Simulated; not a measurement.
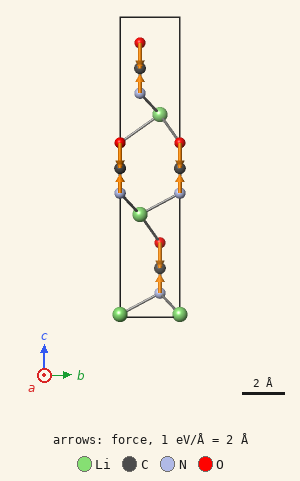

Starting geometry of solid LiCNO (built on the database structure type) with the computed forces as orange arrows. A ball-and-stick model of the conventional cell (3 times the calculation's cell), seen along the a axis. Lengths and directions refer to the drawn axes.

These are results of DFT, LDA, plane waves, PAW, not measurements. (plane-wave cutoff 420 eV; k-point mesh 8 × 8 × 8; occupations fermi dirac; smearing width 0.02 eV; no spin polarisation; cell and atoms relaxed; force threshold 0.005 eV/Å)

Question: What follows when this structure is relaxed?

Answer: It isn't relaxed: the largest force vector, on the O atom, is 0.62 eV/Å. Measured relative to the changing cell, the final displacements run against the starting forces (cosine between the two patterns −0.34). The largest move relative to the cell is that of the Li atom, 0.061 Å along −c. Largest moves by element: Li 0.061 Å, O 0.039 Å, C 0.018 Å, N 0.003 Å. Cell: a = b 3.312 → 3.130 Å (−5.5 %), c 14.377 → 14.056 Å (−2.2 %). Volume −12.7 %. Some distances before and after: Li–O 2.343 → 2.183 Å, Li–N 2.170 → 2.098 Å, C–N 1.194 → 1.183 Å, C–O 1.219 → 1.213 Å. Bond angles that change, for instance: N–Li–O 172.9° → 176.4°, Li–N–Li 99.5° → 96.5°, N–Li–N 99.5° → 96.5°. The space group stays R3m (No. 160). After 11 accepted moves (15 points after the start) the energy has fallen by 22.8 meV per atom. Largest force component: 0.62 eV/Å at the start, 0.001 eV/Å at the end. Pressure: −5.75 GPa at the start and −0.01 GPa at the end. The line search rejected the trial step at point 5 of the run, counted from 0. At 3 points the geometry stayed and the basis and grid were re-selected for the new cell (energy shift of 4.1 meV per atom at most each time). Cost: 46 s on 2 threads of Arm Neoverse N1, on a shared host, peak memory 0.35 GiB.
